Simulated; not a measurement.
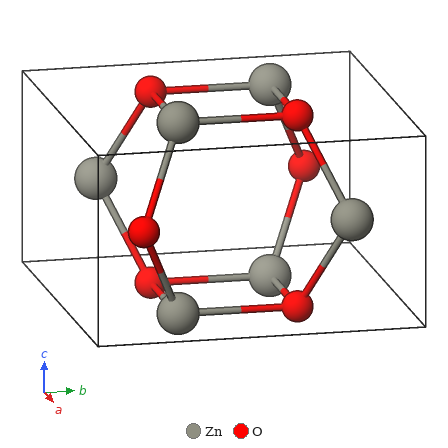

System: ZnO, space group P4_2/mnm (No. 136). The picture shows the cell.

The given structure:
```xyz
8
Lattice="5.5135 0.0000 0.0000 0.0000 5.5135 0.0000 0.0000 0.0000 3.2425" Properties=species:S:1:pos:R:3 pbc="T T T"
Zn    1.0039    1.0039    1.6212
Zn    4.5096    4.5096    1.6212
Zn    3.7606    1.7529    0.0000
Zn    1.7529    3.7606    0.0000
O     4.5099    1.0036    1.6212
O     1.0036    4.5099    1.6212
O     3.7603    3.7603    0.0000
O     1.7531    1.7531    0.0000
```

Method: one atom of a crystal moved along a line, all else fixed, by plane-wave density functional theory with PAW datasets, free energies less that of the undisturbed cell, pressure positive in compression; scalar-relativistic. Level: PBEsol, no spin polarisation.

wave cutoff 420 eV; k mesh 6×6×8; occupations Gaussian; smearing width 0.05 eV; k shift (0, 0, 0) (mesh steps); start relaxed; moved atom 1; direction (0.7071, −0.7071, 0) (Cartesian unit vector).

The points at displacement −0.3, 0.15 and 0.45 follow from computed ones by symmetry.

Describe the result: the energy change, force along the direction (sum over moved atoms), pressure and gap on the k mesh against displacement. The displacement takes the values −0.450, −0.300, −0.150, 0.000, 0.075, 0.150, 0.225, 0.300, 0.375, 0.450 Å.

The energy rises on both sides of the starting structure, which is therefore the lowest of these points. The energy change is 0.7176 eV/cell at displacement −0.450 Å and 0.7176 eV/cell at 0.450 Å; the lowest computed point is at displacement 0.000 Å (0.0000 eV/cell). The force along the direction (sum over moved atoms) falls from 3.47 eV/Å at displacement −0.450 Å to −3.47 eV/Å at 0.450 Å, and changes sign near 0.00 Å. The pressure goes from 2.244 GPa at displacement −0.450 Å to 2.244 GPa at 0.450 Å, not monotonically, with a low of −0.021 GPa at 0.000 Å.

```
displacement (Å)  energy change (eV/cell)  force along the direction (sum over moved atoms) (eV/Å)  pressure (GPa)  gap on the k mesh (eV)
          -0.450                   0.7176                                                     3.47           2.244                   0.576
          -0.300                   0.3020                                                     2.11           0.947                   0.644
          -0.150                   0.0726                                                     0.98           0.213                   0.689
           0.000                   0.0000                                                     0.00          -0.021                   0.705
           0.075                   0.0179                                                    -0.48           0.037                   0.701
           0.150                   0.0726                                                    -0.98           0.213                   0.689
           0.225                   0.1661                                                    -1.52           0.514                   0.670
           0.300                   0.3020                                                    -2.11           0.947                   0.644
           0.375                   0.4843                                                    -2.76           1.521                   0.612
           0.450                   0.7176                                                    -3.47           2.244                   0.576
```

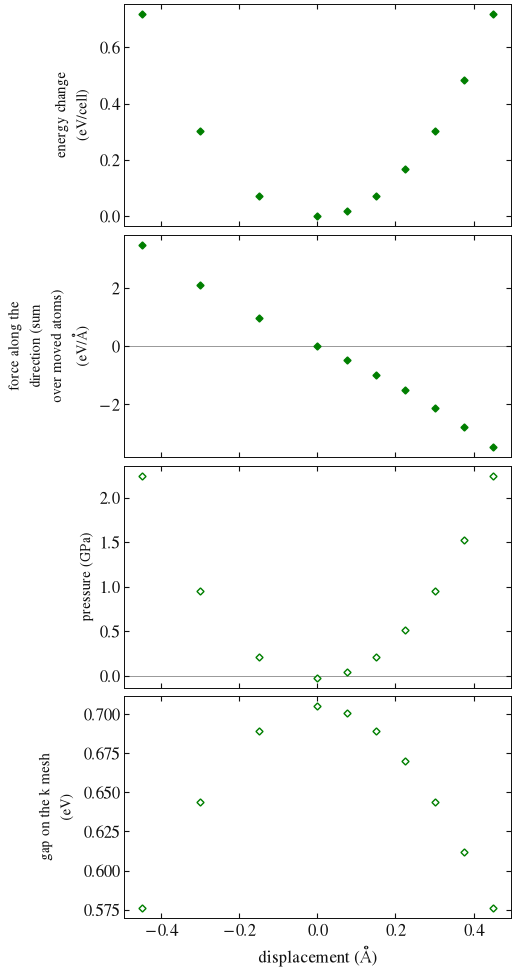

Timing: 7 of the runs behind this (PBEsol single point; inputs of 8 atoms) took 9.8 to 30 s of wall time each (median 27 s), on 2 threads of Intel Xeon at 2.7 GHz. Launch command: `dft run input.yaml --threads 2 --pin off --max-ram 5120MiB --backend cpu --events-out ev --progress --plain --runs-dir out`. The hosts were shared, and the program was a development build.
